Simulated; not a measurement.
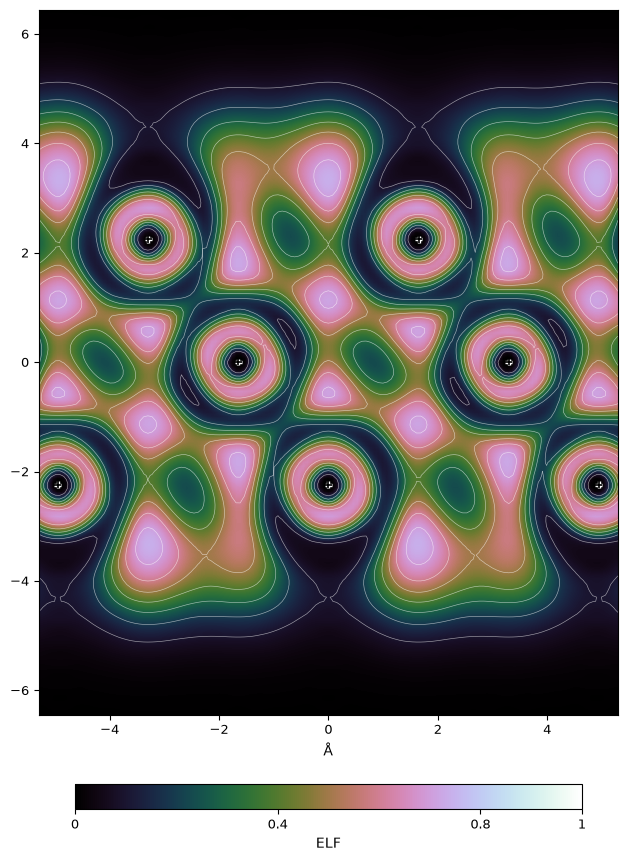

The electron localisation function on a plane through atoms (crosses mark nuclei in the plane).

These are results of DFT PBE+D3(BJ), scalar-relativistic, plane waves, PAW, not measurements.

Candidates:
A. B$_{9}$N, a = 13.79 Å, b = 13.79 Å, c = 8.75 Å, α = 90.00°, β = 90.00°, γ = 90.00°. Space group I4/mmm; a cell that goes back to a database of computed crystals (as listed there, or changed since), not necessarily the ambient phase; spin-polarised.
B. Ti (slab), a = 5.71 Å, b = 5.71 Å, c = 20.66 Å, α = 90.00°, β = 90.00°, γ = 120.00°. Computed without spin polarisation.

Which system is this?

Candidate B: Ti on the (110) plane of the calculation cell, a cut from vacuum to vacuum, which holds Ti. Ti–Ti (2.79 Å): the ELF is about 0.25 at the midpoint (no shared electron pair shows on this line).

One of the runs behind this, the PBE+D3(BJ) relaxation (12 atoms in its input), took 25 s on 4 threads of Arm Neoverse V1, with a peak memory of 1.1 GiB. The host was shared, so the time is rough. The program was a development build.
